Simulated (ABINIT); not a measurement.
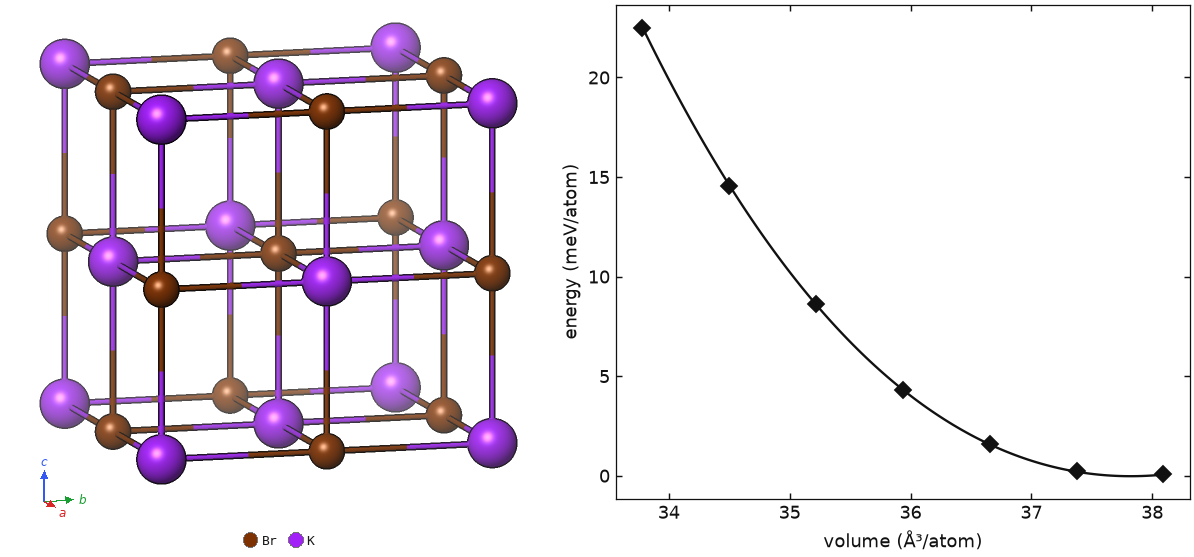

The picture above shows the energy against volume for KBr, space group Fm-3m (No. 225). The conventional cell is drawn beside the plot.

Cell as given: a = 4.667 Å, b = 4.667 Å, c = 4.667 Å, α = 60.00°, β = 60.00°, γ = 60.00°; 2 atoms.

How it was computed, with ABINIT 10.8.3: plane-wave DFT, no spin polarisation; energies at scaled volumes of the given cell, shape and fractions fixed, counted from the fit's minimum, third-order Birch-Murnaghan fit. Level: PBE.

| setting | value |
| --- | --- |
| k mesh | 7×7×7 |
| occupations | Fermi–Dirac |
| smearing width | 0.05 eV |
| potentials | JTH PAW PBE v2.0 |
| wave cutoff | 544.2 eV |
| program settings | ecut fine grid 1088.46 eV |

This calculation gives: equilibrium volume 37.82 Å³/atom and bulk modulus 13.4 GPa.

Now K is replaced by Ag on all its sites, which gives AgBr in the same structure. The second calculation uses wave cutoff 462.5936 eV and k mesh 8×8×8. What happens?

The equilibrium volume falls from 37.82 to 24.93 Å³/atom (−34 %) and the bulk modulus rises from 13.4 to 38.4 GPa (+187 %).

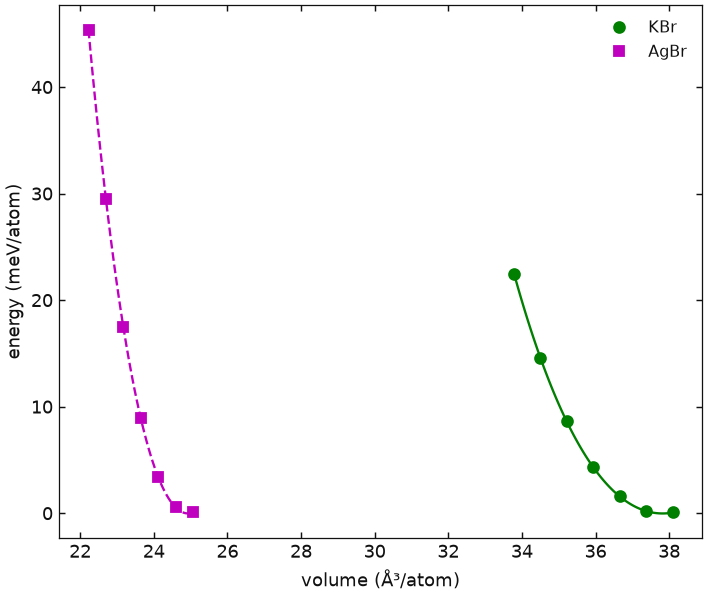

The two results together.

For both, limits of the calculation: pressures at fixed basis lie under the slope of the energies.

V0 and the bulk modulus come from third-order Birch–Murnaghan fits.

Timing: of two timed runs behind this (PBE equation of state; inputs of 2 atoms), the shorter took 63 s of wall time and the longer 2 min, on one thread of Arm Neoverse V1 or Intel Xeon Platinum 8488C (Sapphire Rapids). Launch command: `abinit run.abi > log 2>&1`. The hosts were shared with other jobs.
